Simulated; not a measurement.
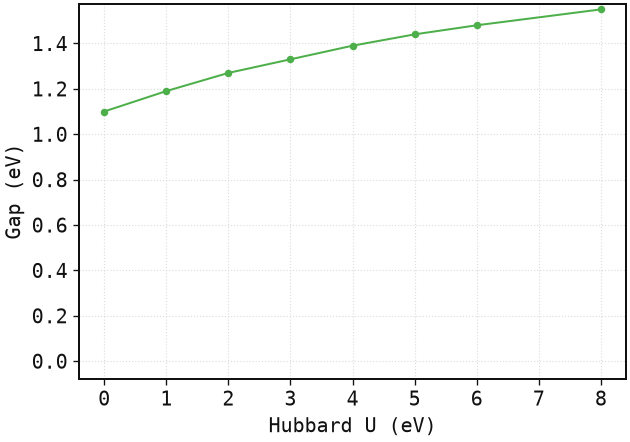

Band gap on the k mesh against U.

System: Cs₂AgBiBr₆, space group Fm-3m, 10 atoms in the primitive cell; cubic a = 11.232 Å. A Hubbard U on Ag d is varied. Method: LDA, built-in PAW, no spin polarisation, no spin-orbit coupling, 4×4×4 k mesh, 420 eV cutoff.

Q: What does U do to the gap?

A: The gap goes from 1.10 eV at U = 0 eV to 1.55 eV at U = 8 eV. For each eV of U it grows by 0.09 eV at first and by 0.04 eV at the end.

| U (eV) | gap (eV) |
| --- | --- |
| 0 | 1.10 |
| 1 | 1.19 |
| 2 | 1.27 |
| 3 | 1.33 |
| 4 | 1.39 |
| 5 | 1.44 |
| 6 | 1.48 |
| 8 | 1.55 |

Spin-orbit coupling is left out, which matters for Bi and Br. The PAW data sets were made with another functional. The size of a U depends on the program's projectors, so values don't carry over to other programs.

Wall times with 10 atoms in the input: LDA+U band structure (7 runs), 26 to 45 s each; LDA band structure, 43 s. They ran on 4 threads of Arm Neoverse V2. This isn't a like-for-like benchmark. The hosts were shared with other jobs. The program was a development build.
